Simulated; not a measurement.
A series of calculations on AlP

**1. Vibrations**

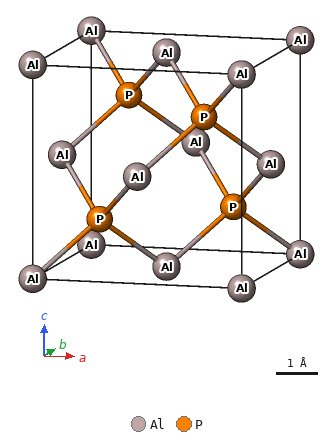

Lattice vibrations of solid AlP relaxed at 4 GPa, space group F-43m (No. 216), at the zone centre. Style: ball-and-stick. Shown: the conventional cell (4 times the calculation's cell), slightly off an axis. Lengths and directions refer to the drawn axes.

Method: DFT PBEsol, scalar-relativistic, plane waves, PAW.

Input
```yaml
crystal:
  lattice:
    - [0.0, 2.6971800552, 2.6971800552]
    - [2.6971800552, 0.0, 2.6971800552]
    - [2.6971800552, 2.6971800552, 0.0]
  atoms:
    - { symbol: Al, position: [0.0, 0.0, 0.0] }
    - { symbol: P, position: [0.75, 0.75, 0.75] }
basis:
  ecutwfc: 420
kpoints:
  mp_grid: { grid: [10, 10, 10] }
hamiltonian:
  xc: pbesol
scf:
  occupations: { method: fixed }
output:
  eigenvalues: true
phonons:
  method: dfpt
  dielectric: true
  rigid_motions: translations
  eigenvectors: true
```

Command:
```bash
dft run input.yaml --threads 1 --pin off --max-ram 1228MiB --backend cpu --events-out ev --progress --plain --runs-dir out
```

Frequencies are those without the non-analytic (LO–TO) term.

> Which optical modes does it have, at what frequencies, and is it stable there?

The calculation's cell holds 2 atoms, so there are 3 optical modes, in 1 level. The optical modes span T₂. No level is unstable.

```json
{"level": "1", "symmetry": "T₂", "frequency (cm⁻¹)": "457", "activity": "infrared- and Raman-active"}
```

The modes drawn as arrows (one member of each degenerate set):

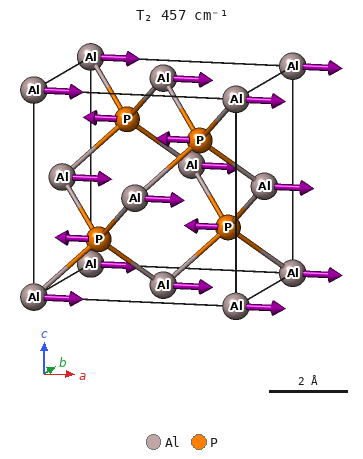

**2. Softest mode**

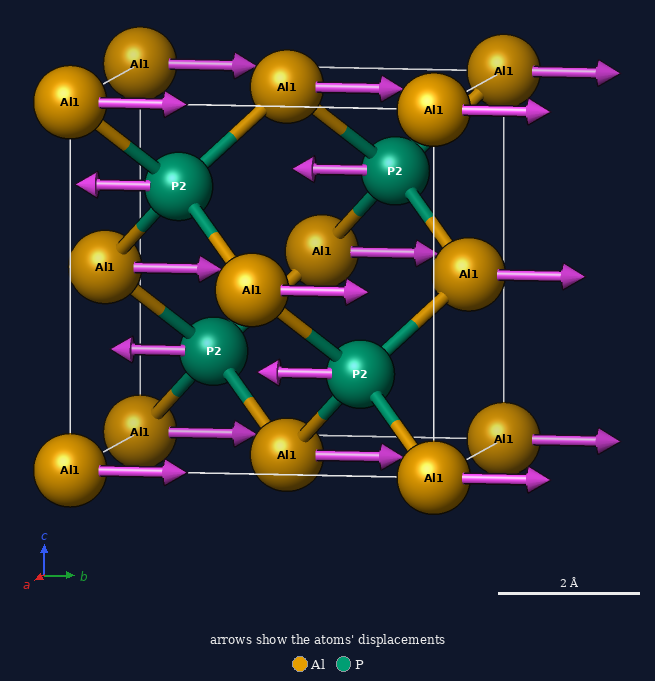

The lowest optical mode of crystalline AlP relaxed at 9 GPa, space group F-43m (No. 216), at the zone centre. The pink arrows are the displacements of the atoms (eigenvector over the root of the mass), of arbitrary overall length and sign. The picture is a ball-and-stick view of the conventional cell (4 times the calculation's cell), seen slightly off an axis. Lengths and directions refer to the drawn axes.

Theory: DFT LDA, scalar-relativistic, plane waves, PAW.

Input
```yaml
crystal:
  lattice:
    - [0.0, 2.6418179154, 2.6418179154]
    - [2.6418179154, 0.0, 2.6418179154]
    - [2.6418179154, 2.6418179154, 0.0]
  atoms:
    - { symbol: Al, position: [0.0, 0.0, 0.0] }
    - { symbol: P, position: [0.75, 0.75, 0.75] }
basis:
  ecutwfc: 420
kpoints:
  mp_grid: { grid: [10, 10, 10] }
hamiltonian:
  xc: lda
scf:
  occupations: { method: fixed }
output:
  eigenvalues: true
phonons:
  method: dfpt
  dielectric: true
  rigid_motions: translations
  eigenvectors: true
```

Launched with:
```bash
dft run input.yaml --threads 1 --pin off --max-ram 1228MiB --backend cpu --events-out ev --progress --plain --runs-dir out
```

Frequencies are those without the non-analytic (LO–TO) term.

### Is this crystal at a minimum with respect to the drawn distortion?

Yes: this softest mode has a real frequency, and so have all others here. That speaks for this wave vector alone: the rest of the zone isn't judged here. This is the T₂ mode (triply degenerate; one member of the set is drawn) at 487 cm⁻¹, the only optical level, infrared- and Raman-active by symmetry. The Al sublattice moves against the P sublattice, along b; the kinetic energy is shared as Al 53 %, P 47 %. Its infrared intensity is 23 (D/Å)²/amu for the set. The value is the transverse one; the longitudinal partner lies at 538 cm⁻¹.

**3. Softest mode**

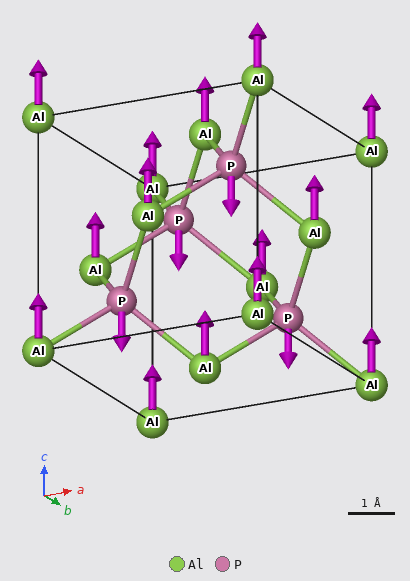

The lowest optical mode of a crystal of AlP relaxed at 6 GPa, space group F-43m (No. 216), at the zone centre. Displacements are drawn as purple arrows; their common scale and sign are arbitrary. A ball-and-stick model of the conventional cell (4 times the calculation's cell), seen from a free direction. Lengths and directions refer to the drawn axes.

Theory: DFT PBE, scalar-relativistic, plane waves, PAW. (plane-wave cutoff 420 eV; k-point mesh 10 × 10 × 10; occupations fixed; target pressure 6 GPa; no spin polarisation)

Frequencies are those without the non-analytic (LO–TO) term.

### Is the structure stable against all modes at this point?

Yes: this softest mode has a real frequency, and so have all others here. That speaks for this wave vector alone: the rest of the zone isn't judged here. This is the T₂ mode (triply degenerate; one member of the set is drawn) at 460 cm⁻¹, the only optical level, infrared- and Raman-active by symmetry. The Al sublattice moves against the P sublattice, along c; the kinetic energy is shared as Al 53 %, P 47 %. Its infrared intensity is 23 (D/Å)²/amu for the set. The value is the transverse one; the longitudinal partner lies at 514 cm⁻¹.

Wall times: LDA phonon run, 65 s; PBEsol phonon run, 71 s; PBE phonon run, 74 s. They ran on one thread of Arm Neoverse N1. Each time covers all that its run computed. The hosts were shared, and the program was a development build.
